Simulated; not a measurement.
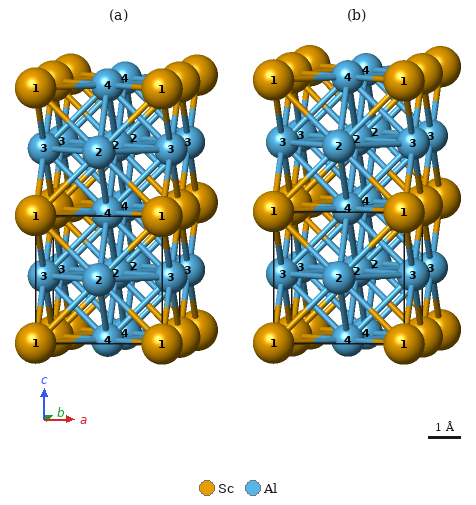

Left: a symmetric starting cell of ScAl3. Right: the same structure after one change, at the same scale. Style: ball-and-stick. Shown: the cell of the calculation, repeated 1 × 2 × 2 with one cell outlined, from a free direction.

The calculation used DFT PBE, scalar-relativistic, plane waves, PAW. Settings: plane-wave cutoff 420 eV; k-point mesh 10 × 10 × 10; occupations gaussian; smearing width 0.1 eV; no spin polarisation.

**Which change leads from the left to the right?**

All lengths are scaled by +3.2 % (volume +9.8 %), the atoms keeping their fractional coordinates. No relaxation follows. The starting cell wasn't computed here and needn't be at equilibrium, so the pressure needn't be due to the change alone.

**And its effect?**

Some distances before and after: Al–Sc 2.891 → 2.982 Å, Al–Al 2.891 → 2.982 Å. The space group stays Pm-3m (No. 221). The pressure is −5.9 GPa (not all of it need come from the change, since the unchanged cell can be under pressure at this level too). All forces vanish by symmetry.

Run time: the PBE single point behind this (4 atoms in its input) needed 9.6 s (wall time) on one thread (processor not recorded). The command was `dft run input.yaml --threads 1 --pin off --max-ram 1331MiB --backend cpu --events-out ev --progress --plain --runs-dir out`. The program was a development build.
